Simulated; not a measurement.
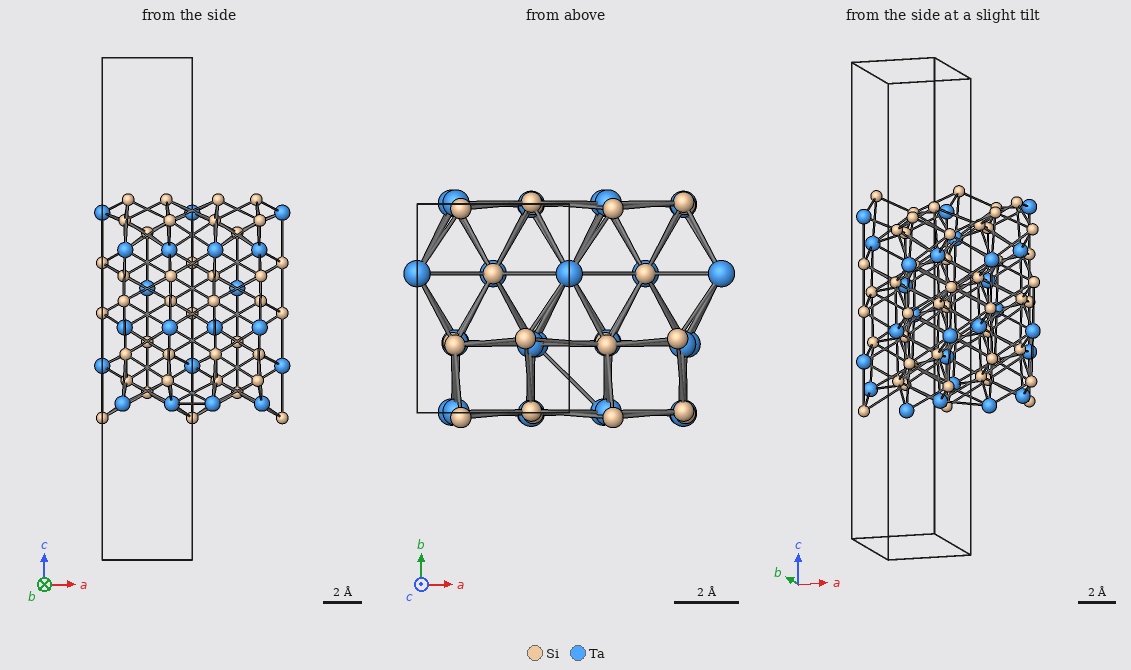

A ball-and-stick picture of a periodic slab, seen from the side, from above and from the side at a slight tilt. The surface normal points up in side views; the box is the simulation cell. 2×1 cells are drawn in the plane, with atoms at the edges repeated.

The cell holds 9 Ta, 18 Si. The slab was cut from bulk TaSi2 (P6_422).

> Which atoms form the outer planes?

The top face ends in Si, the bottom face in Si.

> Give the thickness from the bottom atom to the top atom.

About 12 Å from the lowest to the highest atom, with about 15 Å of vacuum to the next image.

> Which lattice plane is parallel to the surface?

(1 0 0).

All computed values are from DFT PBE, scalar-relativistic, plane waves, PAW. Settings: 420 eV cutoff, the zone sampled with 7×6×1 points, Gaussian smearing of 0.1 eV, no spin polarisation.

> Give the work function of each face.

4.65 eV at the top and 4.36 eV at the bottom.

Origin of the cell: a structure based on an entry of the Crystallography Open Database, from which, or from its relaxed cell, a slab was cut. The atoms were relaxed in a fixed cell with DFT PBE, scalar-relativistic, plane waves, PAW.

Time and hardware: the PBE relaxation behind this (27 atoms in its input) took 5.7 min of wall time on 4 threads of Intel Xeon 6975P-C (Granite Rapids), with a peak memory of 3.2 GiB. The command was `dft run input.yaml --threads 4 --pin off --max-ram 10240MiB --backend cpu --events-out ev --progress --plain --runs-dir out`. The host was shared with other jobs. The program was a development build.
